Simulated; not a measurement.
# Run report: AlGaN2, geometry relaxation (part 2 of 2)

The same run, continued: AlGaN2 (16 atoms in the cell); DFT r2SCAN, scalar-relativistic, plane waves, PAW, no spin polarisation; cutoff 500 eV, 6×6×6 k-mesh, Gaussian smearing of 0.02 eV. The structure derives from a Materials Project entry. It belongs to a series of runs on one base structure; here: 4 of 8 Ga sites taken by Al, cell and atoms relaxed.

Geometry of the input (Å; fractional positions):
```
0.0000  0.0000  -5.0813
-3.1449  5.4471  0.0000
6.2898  0.0000  0.0000
Ga 0.5021  0.1667  0.3333
Al 0.5021  0.6667  0.3333
Ga 0.5021  0.1667  0.8333
Al 0.5021  0.6667  0.8333
Ga 0.0021  0.3333  0.1667
Ga 0.0021  0.8333  0.1667
Al 0.0021  0.3333  0.6667
Al 0.0021  0.8333  0.6667
N  0.1229  0.1667  0.3333
N  0.1229  0.6667  0.3333
N  0.1229  0.1667  0.8333
N  0.1229  0.6667  0.8333
N  0.6229  0.3333  0.1667
N  0.6229  0.8333  0.1667
N  0.6229  0.3333  0.6667
N  0.6229  0.8333  0.6667
```

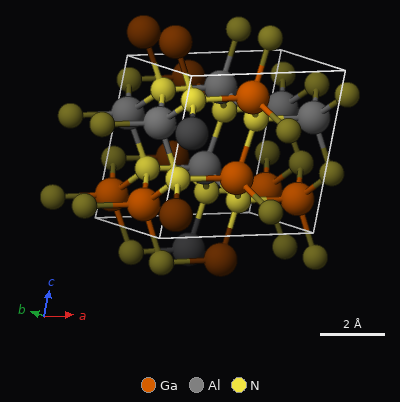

The geometry at step 3 of the log (ball-and-stick view of the cell of the calculation, seen slightly off an axis; neighbours outside the cell are drawn fainter).

### Log, continued
```
relax step   5: F+E_penalty+E_count = -20419.43066974 eV  Δ(F+E_penalty+E_count) = -1.137e-5 eV  max|allowed force component| = 1.191e-2 eV/Å  Δτ_max = 0.0000 Å  P = +0.044 GPa  Ω = 174.137 Å³  stress off target by 8.52e-2 GPa  SCF on the basis re-selected at this cell (its energy is not comparable with the rows above)  (4 SCF iters)
basis re-selected at this cell: Δ(F+E_penalty+E_count) = -1.137e-5 eV, ΔP = -0.001 GPa vs the last step (what re-selecting the basis moved, of the pressure what is left beyond the Pulay correction that the steps carried, after the strain that the cell walked since its last selection, with what the two solves' SCF thresholds leave and, on support functions, any second-order correction that the steps lacked; it is no measure of the basis error at this ecutwfc). This SCF's stress stands 8.52e-2 GPa from its target on what of the cell is left free (relax.cell.stress_tol is 1.50e-1 GPa) and its largest allowed force component is 1.19e-2 eV/Å (relax.f_tol is 1.50e-2 eV/Å): within both
SCF converged after 4 iterations
Free energy (F): -20419.430670 eV
Harris-Foulkes:  -20419.430670 eV  (|F-HF|=7.43e-9)
Internal energy: -20419.430670 eV  (E = F + TS)
E sigma→0 (E₀):  -20419.430670 eV
Fermi energy:    9.984857 eV
--- Per-component energies (eV) ---
  E_band       = -46.836561
  E_kinetic    = 1631.247056
  E_local      = -10093.391552  (includes V_loc(G=0)·N_el)
  E_nonlocal   = 2123.304734
  E_hartree    = 4595.394073
  E_xc         = -882.661027
  E_vxc        = -1051.385672  (∫ρ·V_xc dr)
  E_paw        = -10959.647980  (= ΣΔE_a)
  E_vpaw       = -1904.353626  (= ΣTr[D̂ρ^β])
  E_aug_tail   = -0.000028  (compensation charges beyond the density's cutoff)
  E_vtau       = 56.954187  (kinetic-family band-sum trace: ∫τ·v_τ [+ j·A + Jᵃ·Aᵃ] dr)
  E_ewald      = -6830.586718
  E_core_change = -3.089228  (= ΣΔE_core)
  E_smearing   = -0.000000  (= −TS)
  E_closure    = -0.000000  (closes the sum)
  Σ components = -20419.430670   (vs F -20419.430670, Δ=0.00e0)
--- Forces (eV/Å), atoms counted from 1 ---
  atom   1  Ga    -0.00501350     0.00383061    -0.00587405
  atom   2  Al    -0.00497511    -0.00111932     0.00453439
  atom   3  Ga     0.00437875     0.01191534    -0.00507136
  atom   4  Al     0.00371772     0.00212984     0.00582376
  atom   5  Ga     0.00582416    -0.00242651    -0.00587405
  atom   6  Ga     0.00812961     0.00974977    -0.00507136
  atom   7  Al     0.00151820    -0.00486823     0.00453439
  atom   8  Al    -0.00001436     0.00428456     0.00582376
  atom   9  N     -0.00692266    -0.00436525     0.00139330
  atom  10  N     -0.00605249    -0.00099095    -0.00198263
  atom  11  N     -0.00234157     0.00052710     0.00338419
  atom  12  N     -0.00353661     0.00006891    -0.00186889
  atom  13  N     -0.00031909    -0.00817782     0.00139330
  atom  14  N      0.00162727    -0.00176431     0.00338419
  atom  15  N      0.00216806    -0.00573709    -0.00198263
  atom  16  N      0.00182799    -0.00302833    -0.00186889
  max |Σ_I F_I| component: 6.77e-4 eV/Å
--- Stress (GPa, compression-positive) ---
        0.043036       0.023974       0.003383
        0.023974       0.070718       0.005860
        0.003381       0.005856       0.018881
  P = ⅓ Tr σ = 0.0442 GPa (0.442 kbar)
--- Band table (eV; the first three rows and the last of 68) ---
  k-point 0: bands = ["-8.1435", "-7.0859", "-6.9726", "-6.8326", "-6.8082", "-6.5606", "-6.3796", "-6.2111", "-5.2211", "-5.2181", "-5.1930", "-5.1719", "-5.1574", "-5.1126", "-5.0989", "-5.0874", "-5.0540", "-5.0526", "-5.0028", "-4.9917", "-4.9470", "-4.7090", "-4.5426", "-4.3399", "-4.2674", "-3.9716", "-3.8286", "-3.7198", "1.5321", "1.9927", "2.2613", "2.4211", "3.1930", "3.4608", "3.7842", "4.3344", "4.4706", "4.5601", "5.7723", "5.7839", "5.7982", "6.1583", "6.2163", "6.2444", "7.1937", "7.2163", "7.3458", "7.5020", "7.5037", "8.1403", "8.2026", "8.2184", "11.7513", "13.9243", "13.9465", "14.3018", "14.4907", "14.5397", "14.7298", "14.8315", "15.4276", "15.9663", "16.6802", "18.4535", "18.7198", "18.9217", "19.1939", "19.4150"]
  k-point 1: bands = ["-8.0663", "-7.1016", "-6.9960", "-6.8624", "-6.7886", "-6.5772", "-6.3924", "-6.2173", "-5.2246", "-5.2139", "-5.1918", "-5.1706", "-5.1521", "-5.1155", "-5.0959", "-5.0910", "-5.0558", "-5.0518", "-5.0077", "-4.9945", "-4.9500", "-4.7620", "-4.5986", "-4.4016", "-4.2583", "-3.9801", "-3.8003", "-3.6503", "1.6460", "2.1488", "2.4327", "2.6015", "3.3167", "3.5934", "3.8794", "4.1423", "4.3662", "4.5235", "5.4835", "5.5315", "5.8600", "6.2633", "6.3029", "6.5502", "6.8335", "7.0653", "7.1176", "7.2298", "7.4752", "7.6986", "8.1332", "8.1738", "12.2158", "14.2071", "14.3929", "14.5339", "14.5723", "14.7877", "14.9000", "15.0250", "15.5849", "16.0669", "16.7894", "18.2793", "18.5635", "18.8315", "19.0187", "19.1335"]
  k-point 2: bands = ["-7.8517", "-7.2394", "-7.0261", "-6.8993", "-6.7447", "-6.6189", "-6.4150", "-6.2288", "-5.2236", "-5.2091", "-5.1845", "-5.1685", "-5.1432", "-5.1195", "-5.1030", "-5.0871", "-5.0588", "-5.0515", "-5.0206", "-4.9991", "-4.9557", "-4.9194", "-4.6467", "-4.4802", "-4.2105", "-3.9918", "-3.7411", "-3.6040", "1.9650", "2.5484", "2.8212", "3.0404", "3.4829", "3.5596", "3.8338", "4.2588", "4.4676", "4.6088", "4.9157", "5.0720", "5.7798", "6.0878", "6.4068", "6.4198", "6.5528", "6.6331", "6.7388", "6.8710", "7.1621", "7.5529", "7.9744", "8.0648", "13.1293", "14.3518", "14.5806", "14.6969", "15.0964", "15.4174", "15.7297", "15.7945", "16.0834", "16.4327", "17.1338", "17.6824", "18.0724", "18.3979", "18.5424", "18.9281"]
  k-point 67: bands = ["-7.1531", "-7.1531", "-7.0102", "-7.0102", "-6.6508", "-6.6508", "-6.4506", "-6.4506", "-5.2011", "-5.2011", "-5.1820", "-5.1820", "-5.0982", "-5.0982", "-5.0847", "-5.0847", "-5.0613", "-5.0613", "-5.0416", "-5.0416", "-4.8975", "-4.8975", "-4.7454", "-4.7454", "-4.2320", "-4.2320", "-4.1339", "-4.1339", "2.6064", "2.6064", "2.6875", "2.6875", "3.9654", "3.9654", "4.0212", "4.0212", "5.0195", "5.0195", "5.0434", "5.0434", "6.3561", "6.3561", "6.3833", "6.3833", "6.9056", "6.9056", "6.9344", "6.9344", "7.0985", "7.0985", "7.1366", "7.1366", "14.5870", "14.5870", "14.6496", "14.6496", "15.2781", "15.2781", "15.3664", "15.3664", "16.8792", "16.8792", "17.1639", "17.1639", "17.6354", "17.6354", "17.8514", "17.8514"]
--- Relaxed structure (4 steps of the walk, 4 accepted, 1 SCFs on fresh bases) ---
  F+E_penalty+E_count = -20419.43066974 eV   max|allowed force component| = 1.191e-2 eV/Å   (the final SCF, on the basis selected at the relaxed cell)
  cell:  # Å, volume = 174.1366 Å³
    - [-0.001448880587397045, -0.002509534791498522, -5.090102878594524]
    - [-3.144106633409416, 5.443109858836118, 0.0017934453318630506]
    - [6.285924730046329, -0.0013212872639618669, 0.0017934453318630495]
  atoms:
    - { symbol: Ga, position: [0.5012417808447238, 0.16702644395669478, 0.33479641331648274] }
    - { symbol: Al, position: [0.5019855414969924, 0.6681509944296034, 0.3353251476426489] }
    - { symbol: Ga, position: [0.5013824939281628, 0.16521125025117103, 0.8311859126168367] }
    - { symbol: Al, position: [0.5023681228008088, 0.6663633966205643, 0.831813943855138] }
    - { symbol: Ga, position: [0.0012417808447238838, 0.3347964133164828, 0.1670264439566948] }
    - { symbol: Ga, position: [0.0013824939281628726, 0.8311859126168368, 0.16521125025117112] }
    - { symbol: Al, position: [0.0019855414969925335, 0.335325147642649, 0.6681509944296035] }
    - { symbol: Al, position: [0.002368122800808871, 0.8318139438551381, 0.6663633966205644] }
    - { symbol: N, position: [0.11838979542061094, 0.16977174410893286, 0.34034515273662014] }
    - { symbol: N, position: [0.1300972949294737, 0.6710217127937298, 0.3410995195467889] }
    - { symbol: N, position: [0.11633083619661537, 0.1626667541658565, 0.8258684664052858] }
    - { symbol: N, position: [0.12820413438261177, 0.663326819456881, 0.8260263280967653] }
    - { symbol: N, position: [0.6183897954206109, 0.34034515273662014, 0.16977174410893286] }
    - { symbol: N, position: [0.6163308361966153, 0.8258684664052858, 0.1626667541658565] }
    - { symbol: N, position: [0.6300972949294735, 0.34109951954678885, 0.6710217127937298] }
    - { symbol: N, position: [0.6282041343826116, 0.8260263280967655, 0.6633268194568812] }
```

### Trajectory as extended XYZ (Å, eV, eV/Å), 5 frames, from step=1 to step=5
```
16
Lattice="0.0000 0.0000 -5.0813 -3.1449 5.4471 0.0000 6.2898 0.0000 0.0000" Properties=species:S:1:pos:R:3:forces:R:3 step=1 energy=-20419.20735 pressure_GPa=0.51
Ga    1.5724    0.9078   -2.5513   -0.0207  -0.0445   0.0500
Al    0.0000    3.6314   -2.5513   -0.0081   0.0455  -0.0225
Ga    4.7173    0.9078   -2.5513    0.0194  -0.0181   0.0685
Al    3.1449    3.6314   -2.5513    0.0061   0.0509  -0.0109
Ga    0.0000    1.8157   -0.0107   -0.0282  -0.0402   0.0500
Ga   -1.5724    4.5392   -0.0107   -0.0254   0.0077   0.0685
Al    3.1449    1.8157   -0.0107    0.0435   0.0158  -0.0225
Al    1.5724    4.5392   -0.0107    0.0410   0.0307  -0.0109
N     1.5724    0.9078   -0.6245    0.8331   0.4786   0.3149
N     0.0000    3.6314   -0.6245    0.8439   0.4863  -0.7305
N     4.7173    0.9078   -0.6245   -0.8439  -0.4841   0.6882
N     3.1449    3.6314   -0.6245   -0.8554  -0.4998  -0.3573
N     0.0000    1.8157   -3.1652   -0.0021   0.9607   0.3149
N    -1.5724    4.5392   -3.1652    0.0027  -0.9729   0.6882
N     3.1449    1.8157   -3.1652   -0.0008   0.9740  -0.7305
N     1.5724    4.5392   -3.1652   -0.0052  -0.9907  -0.3573
16
Lattice="-0.0001 -0.0001 -5.0911 -3.1459 5.4459 0.0001 6.2893 -0.0014 0.0001" Properties=species:S:1:pos:R:3:forces:R:3 step=2 energy=-20419.38319 pressure_GPa=-0.11
Ga    1.5775    0.9069   -2.5514   -0.0404   0.0212   0.0036
Al    0.0048    3.6377   -2.5586   -0.0463  -0.0727   0.0511
Ga    4.7106    0.8994   -2.5510    0.0392   0.0765  -0.0164
Al    3.1374    3.6301   -2.5585    0.0474  -0.0291   0.0113
Ga   -0.0033    1.8197   -0.0058    0.0385  -0.0244   0.0036
Ga   -1.5763    4.5292   -0.0054    0.0466   0.0722  -0.0164
Al    3.1480    1.8231   -0.0130   -0.0398  -0.0764   0.0511
Al    1.5751    4.5321   -0.0130   -0.0489   0.0265   0.0113
N     1.5904    0.9161   -0.6119    0.3902   0.2140   0.1463
N     0.0176    3.6424   -0.6464    0.3942   0.2433  -0.3370
N     4.6984    0.8943   -0.6073   -0.3914  -0.2293   0.3085
N     3.1253    3.6202   -0.6420   -0.3972  -0.2216  -0.1668
N    -0.0019    1.8353   -3.1574   -0.0097   0.4449   0.1463
N    -1.5748    4.5160   -3.1528   -0.0029  -0.4536   0.3085
N     3.1456    1.8363   -3.1920    0.0136   0.4631  -0.3370
N     1.5725    4.5166   -3.1876    0.0066  -0.4548  -0.1668
16
Lattice="-0.0014 -0.0025 -5.0899 -3.1436 5.4467 0.0018 6.2888 0.0009 0.0018" Properties=species:S:1:pos:R:3:forces:R:3 step=3 energy=-20419.43015 pressure_GPa=-0.22
Ga    1.5795    0.9090   -2.5512    0.0065  -0.0063  -0.0135
Al    0.0074    3.6366   -2.5540    0.0130   0.0392   0.0178
Ga    4.7081    0.9001   -2.5496   -0.0066  -0.0117  -0.0222
Al    3.1367    3.6282   -2.5544   -0.0169   0.0221   0.0172
Ga   -0.0018    1.8236   -0.0062   -0.0087   0.0025  -0.0135
Ga   -1.5738    4.5286   -0.0046   -0.0068  -0.0116  -0.0222
Al    3.1464    1.8259   -0.0091    0.0275   0.0309   0.0178
Al    1.5745    4.5318   -0.0095    0.0276  -0.0036   0.0172
N     1.6067    0.9248   -0.6033   -0.0130  -0.0086   0.0248
N     0.0356    3.6549   -0.6593   -0.0139  -0.0103  -0.0223
N     4.6824    0.8863   -0.5903   -0.0024   0.0086   0.0129
N     3.1096    3.6138   -0.6484   -0.0024  -0.0124  -0.0142
N    -0.0032    1.8526   -3.1482   -0.0010  -0.0156   0.0248
N    -1.5744    4.4970   -3.1353    0.0087   0.0022   0.0129
N     3.1467    1.8571   -3.2042   -0.0020  -0.0172  -0.0223
N     1.5741    4.4987   -3.1933   -0.0095  -0.0083  -0.0142
16
Lattice="-0.0014 -0.0025 -5.0901 -3.1441 5.4431 0.0018 6.2859 -0.0013 0.0018" Properties=species:S:1:pos:R:3:forces:R:3 step=4 energy=-20419.43066 pressure_GPa=0.04
Ga    1.5786    0.9074   -2.5505   -0.0050   0.0038  -0.0059
Al    0.0064    3.6351   -2.5534   -0.0050  -0.0011   0.0045
Ga    4.7046    0.8969   -2.5503    0.0044   0.0119  -0.0050
Al    3.1329    3.6247   -2.5544    0.0037   0.0021   0.0058
Ga   -0.0027    1.8221   -0.0054    0.0058  -0.0024  -0.0059
Ga   -1.5748    4.5240   -0.0053    0.0081   0.0098  -0.0050
Al    3.1456    1.8243   -0.0083    0.0015  -0.0049   0.0045
Al    1.5734    4.5268   -0.0094    0.0000   0.0043   0.0058
N     1.6054    0.9233   -0.6017   -0.0069  -0.0044   0.0014
N     0.0342    3.6517   -0.6604   -0.0061  -0.0010  -0.0019
N     4.6797    0.8840   -0.5904   -0.0023   0.0005   0.0034
N     3.1066    3.6091   -0.6499   -0.0035   0.0001  -0.0019
N    -0.0038    1.8508   -3.1468   -0.0003  -0.0082   0.0014
N    -1.5750    4.4935   -3.1354    0.0016  -0.0018   0.0034
N     3.1446    1.8542   -3.2054    0.0022  -0.0058  -0.0019
N     1.5716    4.4937   -3.1950    0.0018  -0.0030  -0.0019
16
Lattice="-0.0014 -0.0025 -5.0901 -3.1441 5.4431 0.0018 6.2859 -0.0013 0.0018" Properties=species:S:1:pos:R:3:forces:R:3 step=5 energy=-20419.43067 pressure_GPa=0.04
Ga    1.5786    0.9074   -2.5505   -0.0050   0.0038  -0.0059
Al    0.0064    3.6351   -2.5534   -0.0050  -0.0011   0.0045
Ga    4.7046    0.8969   -2.5503    0.0044   0.0119  -0.0051
Al    3.1329    3.6247   -2.5544    0.0037   0.0021   0.0058
Ga   -0.0027    1.8221   -0.0054    0.0058  -0.0024  -0.0059
Ga   -1.5748    4.5240   -0.0053    0.0081   0.0097  -0.0051
Al    3.1456    1.8243   -0.0083    0.0015  -0.0049   0.0045
Al    1.5734    4.5268   -0.0094    0.0000   0.0043   0.0058
N     1.6054    0.9233   -0.6017   -0.0069  -0.0044   0.0014
N     0.0342    3.6517   -0.6604   -0.0061  -0.0010  -0.0020
N     4.6797    0.8840   -0.5904   -0.0023   0.0005   0.0034
N     3.1066    3.6091   -0.6499   -0.0035   0.0001  -0.0019
N    -0.0038    1.8508   -3.1468   -0.0003  -0.0082   0.0014
N    -1.5750    4.4935   -3.1354    0.0016  -0.0018   0.0034
N     3.1446    1.8542   -3.2054    0.0022  -0.0057  -0.0020
N     1.5716    4.4937   -3.1950    0.0018  -0.0030  -0.0019
```

### Summary

| quantity | value |
| --- | --- |
| outcome | converged |
| space group (tolerance 0.01 Å) | Cc (9) |
| electrons treated | 104 |
| free energy | −20419.4307 eV |
| Fermi energy | 9.985 eV |
| gap on the k-point mesh | 3.53 eV |
| pressure | 0.04 GPa |
| final volume | 174.14 Å³ |
| largest force (length of the vector) at the end | 0.014 eV/Å |
| final cell | a = 5.090 Å, b = 6.286 Å, c = 6.286 Å, α = 120.02°, β = 90.03°, γ = 90.03° |
| hardware | 2 threads of Arm Neoverse V2, 24 GiB of memory available, shared host |
| wall time | 5.5 min (CPU time 11 min) |
| peak memory | 1.2 GiB |
